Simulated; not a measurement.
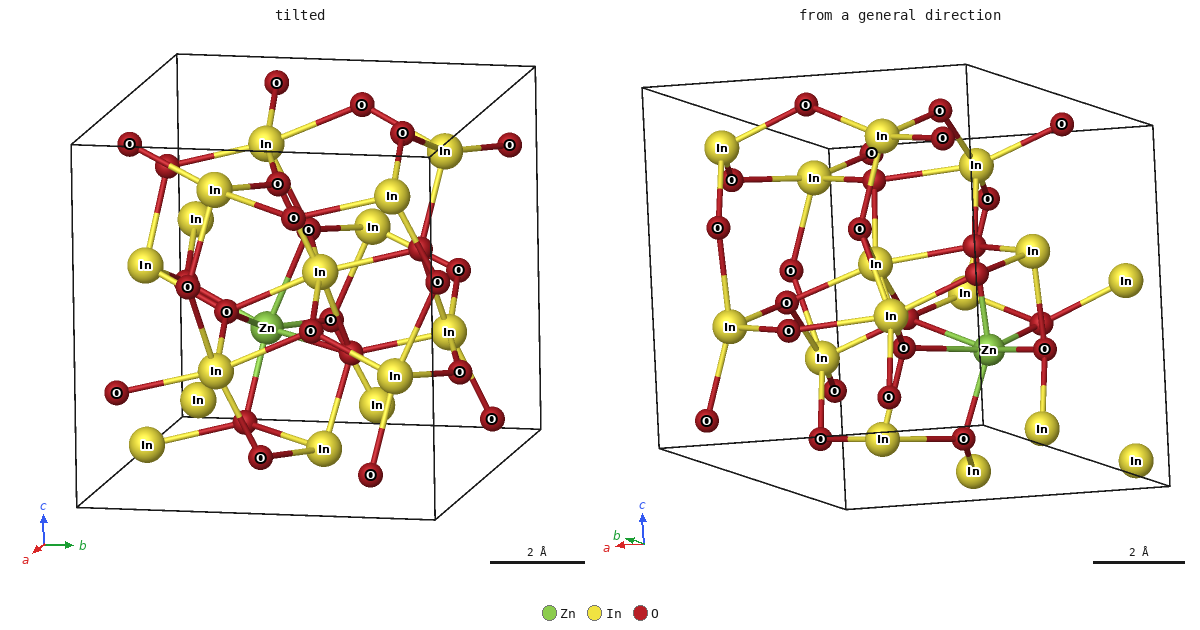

Shown here is a ball-and-stick view of the crystal, taken slightly off an axis and from a general direction. The supercell is drawn as a box. The host is In2O3, in a cell of 40 sites, and the cell carries a charge of -1.

### What kind of defect was put in?

Zinc on an indium site (a substitutional impurity). It is bonded to six O at about 2.1 to 2.4 Å.

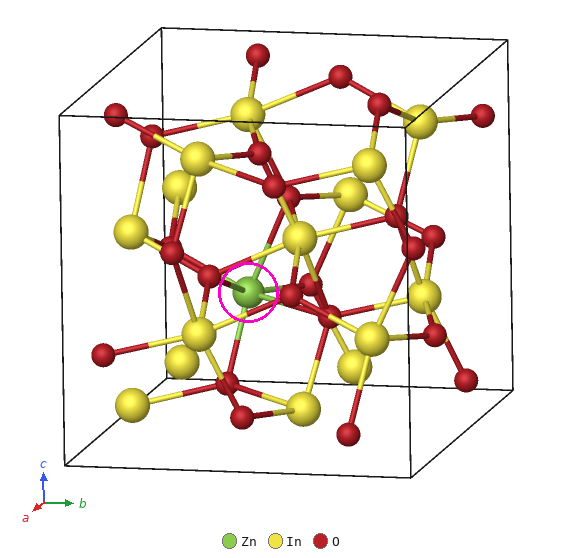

The same cell with a ring at the defect's site.

The atoms were relaxed in the host's cell with DFT PBE, scalar-relativistic, plane waves, PAW.

Run time: the PBE relaxation behind this (40 atoms in its input) took 35 s (wall time) on 8 threads of Arm Neoverse V2, with a peak memory of 1.5 GiB. The machine was shared with other jobs. The program was a development build.
